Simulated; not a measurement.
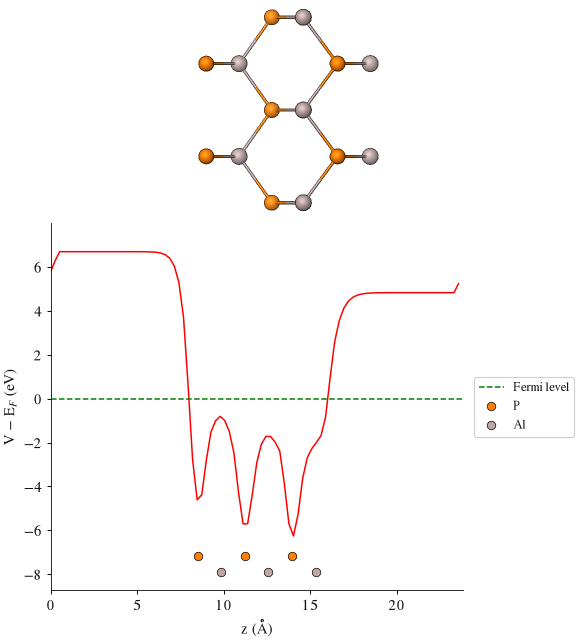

Plane-averaged electrostatic potential energy of an electron across the slab; circles at the bottom mark the heights of the atoms (positions after relaxation). The structure is drawn too.

System: a (100) slab cut from AlP (F-43m), ended by Al above and P below, 6 atoms in the cell. Starting structure of the relaxation:

```cif
data_structure
_symmetry_space_group_name_H-M 'P 1'
_symmetry_Int_Tables_number 1
_cell_length_a 3.8739
_cell_length_b 3.8739
_cell_length_c 23.8482
_cell_angle_alpha 90.000
_cell_angle_beta 90.000
_cell_angle_gamma 90.000
_cell_volume 357.89
loop_
_atom_site_label
_atom_site_type_symbol
_atom_site_fract_x
_atom_site_fract_y
_atom_site_fract_z
_atom_site_occupancy
P1 P 0.00000 0.50000 0.35642 1
Al1 Al 0.50000 0.50000 0.41385 1
P2 P 0.50000 0.00000 0.47128 1
Al2 Al 0.00000 0.00000 0.52872 1
P3 P 0.00000 0.50000 0.58615 1
Al3 Al 0.50000 0.50000 0.64358 1
```

Computed with an electronic-structure code: DFT r2SCAN, scalar-relativistic, plane waves, PAW, no spin polarisation, 7×7×1 k mesh, 500 eV cutoff.

Question: What is the work function?

Answer: The work function is 4.83 eV at the right face and 6.70 eV at the left.

Question: How thick are slab and vacuum?

Answer: The outermost atoms are 6.8 Å apart, which leaves 17.0 Å of vacuum in a cell 23.8 Å high.

Question: Do the two faces differ, and what does that say about the slab's dipole?

Answer: The vacuum level is 1.87 eV higher at the left than at the right, so the slab carries a dipole along its normal; the ramp in the vacuum, at or near the edge of the plot, is the dipole correction that keeps each side flat.

A run of the r2SCAN relaxation behind this (6 atoms in its input) took 2 min of wall time on 2 threads of Intel Xeon Platinum 8259CL (Skylake/Cascade Lake), with a peak memory of 1.2 GiB. Launch command: `dft run input.yaml --threads 2 --pin off --max-ram 5120MiB --backend cpu --events-out ev --progress --plain --runs-dir out`. The host was shared, and the program was a development build.
